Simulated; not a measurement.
Structure data:

```cif
data_structure
_symmetry_space_group_name_H-M 'I 4/m m m'
_symmetry_Int_Tables_number 139
_cell_length_a 4.5895
_cell_length_b 4.5895
_cell_length_c 6.3935
_cell_angle_alpha 90.000
_cell_angle_beta 90.000
_cell_angle_gamma 90.000
_cell_volume 134.67
loop_
_atom_site_label
_atom_site_type_symbol
_atom_site_symmetry_multiplicity
_atom_site_Wyckoff_symbol
_atom_site_fract_x
_atom_site_fract_y
_atom_site_fract_z
_atom_site_occupancy
Pr1 Pr 2 a 0.00000 0.00000 0.00000 1
Sb1 Sb 2 b 0.00000 0.00000 0.50000 1
```

### Work out the structure from the coordinates.

Chemical formula PrSb. The symmetry is that of I4/mmm (No. 139), on a body-centred tetragonal lattice. It has 4 atoms to the cell (2 Pr, 2 Sb). Each Pr has six Sb in an octahedral arrangement at 3.20 to 3.25 Å. Each Sb atom is coordinated by six Pr in an octahedral arrangement at 3.20 to 3.25 Å. The bonds build a three-dimensional framework.

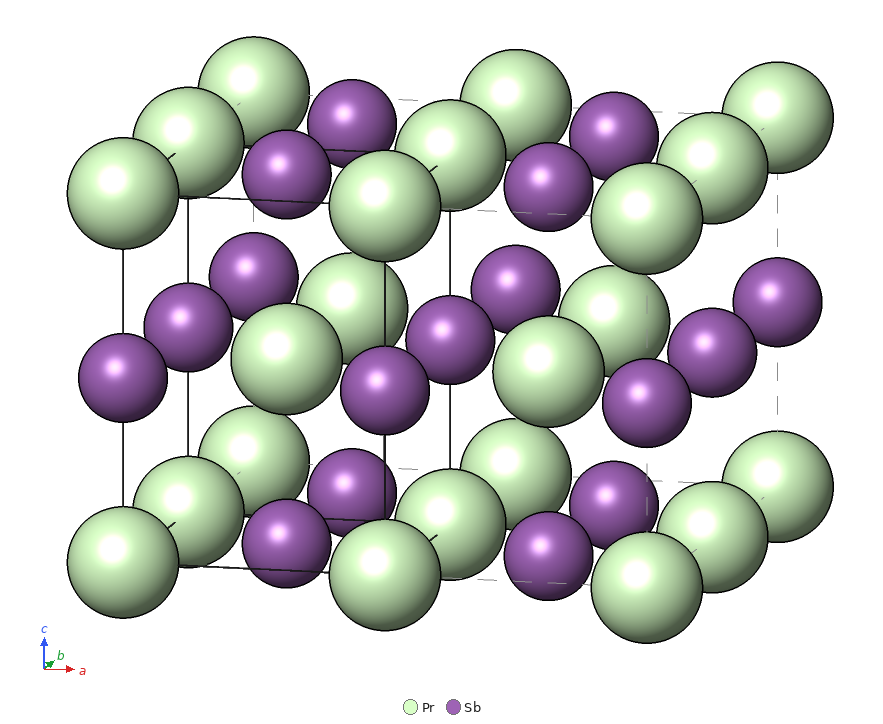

An orthographic spheres-only view of the structure, slightly off an axis. The structure is repeated 2×2×1 times; solid lines mark one conventional unit cell.

The model was built from a structure listed in the Materials Project. The cell was then strained or its atoms displaced on purpose. It was run through an electronic-structure code as a DFT input.

The run behind this (2 atoms in its input) took 5.8 min on one thread (processor not recorded). The program was a development build.
